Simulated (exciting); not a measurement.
## A series of single points on MgS

System: MgS (Fm-3m, 2 atoms in the cell).
Method: Kohn-Sham DFT of a periodic cell, PBE, all-electron LAPW+lo, shipped species files, no spin polarisation (exciting sodium).

The 7 runs differ only in the geometry, by an even scaling of the cell at fixed fractional positions. The structure derives from an entry of the Crystallography Open Database.

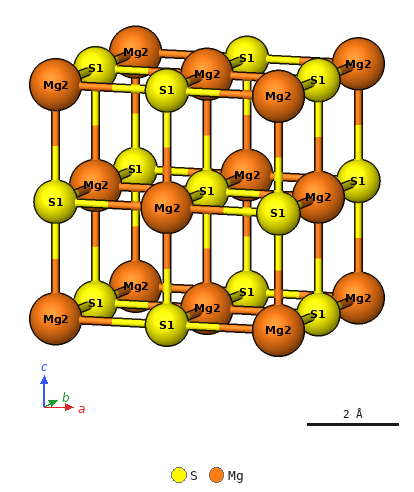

Figure 1. The structure of run 4 (ball-and-stick view of the cell 4 times as large as that of the calculation, set on its symmetry axes, seen slightly off an axis; atoms are numbered from 1 in the order of the input).

### Input of run 4
```
<input>
  <title>MgS</title>
  <structure speciespath="./" tshift="false">
    <crystal scale="1">
      <basevect>0.000000000000 4.916405972133 4.916405972133</basevect>
      <basevect>4.916405972133 0.000000000000 4.916405972133</basevect>
      <basevect>4.916405972133 4.916405972133 0.000000000000</basevect>
    </crystal>
    <species speciesfile="S.xml" rmt="1.9">
      <atom coord="0.500000000000 0.500000000000 0.500000000000"/>
    </species>
    <species speciesfile="Mg.xml" rmt="2">
      <atom coord="0.000000000000 0.000000000000 0.000000000000"/>
    </species>
  </structure>
  <groundstate do="fromscratch" ngridk="9 9 9" rgkmax="7.5" gmaxvr="14" lmaxapw="10" lmaxmat="10" lmaxvr="8" xctype="GGA_PBE" stype="Fermi Dirac" swidth="0.00183747" nempty="10" ValenceRelativity="iora*" epsengy="1e-05" epspot="1e-05" maxscl="60" tforce="true" outputlevel="normal"/>
</input>
```

Command:
```bash
OMP_NUM_THREADS=1 exciting_smp
```

Run 2 has the same physical settings and fractional positions; its lattice vectors (Å) are:
```
   0.000000    2.566488    2.566488
   2.566488    0.000000    2.566488
   2.566488    2.566488    0.000000
```

### Results, with one run withheld

```tsv
run	volume per atom (Å³)	free energy per atom, from the lowest run given (meV)	gap on the mesh (eV)
1	16.553	25.44	3.05
2	16.905	?	?
3	17.257	5.11	2.96
4	17.609	0.90	2.91
5	17.962	0.00	2.87
6	18.314	2.53	2.83
7	18.666	7.58	2.78
```

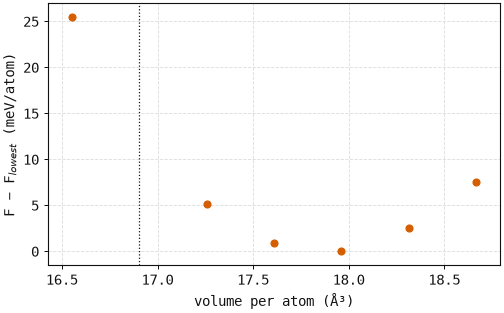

Figure 2. Free energy per atom of the runs given; the dotted line marks run 2.

Estimate the energy of run 2 from the others.

A cubic polynomial in V^(−2/3) (the Birch–Murnaghan form), fitted to the 6 runs given, misses them by at most 0.10 meV per atom. With x = V^(−2/3) − 0.14722 Å⁻², it reads F = 0.33966 + 787.31 x + 4.3388e+05 x² + 2.2433e+05 x³ (meV per atom). At run 2 it gives 13.15 meV per atom, and the run itself gives 13.14. The fit has its minimum at 17.868 Å³ per atom, where V d²F/dV² gives 73.9 GPa: the bulk modulus at this level, since symmetry fixes the shape and the positions. The gap on the mesh goes, without turning, from 3.05 eV in run 1 to 2.78 eV in run 7; run 2 has 3.00 eV. These are gaps of this functional on this mesh, which can miss the band edges; they aren't the measured gap.

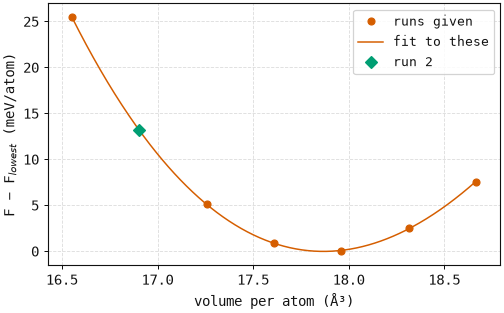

Figure 3. The fit and the withheld run.

### Some lines of the output (run 2)
```
[...]
 Fermi energy                               :         0.22961663
 Estimated fundamental gap                  :         0.11033960
 Absolute change in total energy   (target) :  0.201464E-04  ( 0.100000E-04)
 Total energy                               :      -599.63613884
 Fermi energy                               :         0.22961658
 Estimated fundamental gap                  :         0.11033969
 Absolute change in total energy   (target) :  0.272016E-05  ( 0.100000E-04)
 Total energy                               :      -599.63613768
 Fermi energy                               :         0.22961660
 Estimated fundamental gap                  :         0.11033965
 Absolute change in total energy   (target) :  0.116138E-05  ( 0.100000E-04)
 Total energy                               :      -599.63613877
 Fermi energy                               :         0.22961659
 Estimated fundamental gap                  :         0.11033967
```

Wall time of the runs with 2 atoms in the input: PBE equation of state (6 runs), 50 to 91 s each; PBE single point, 66 s. They ran on one thread of Arm Neoverse V1. This isn't a like-for-like benchmark. The hosts were shared with other jobs, which can slow a run.
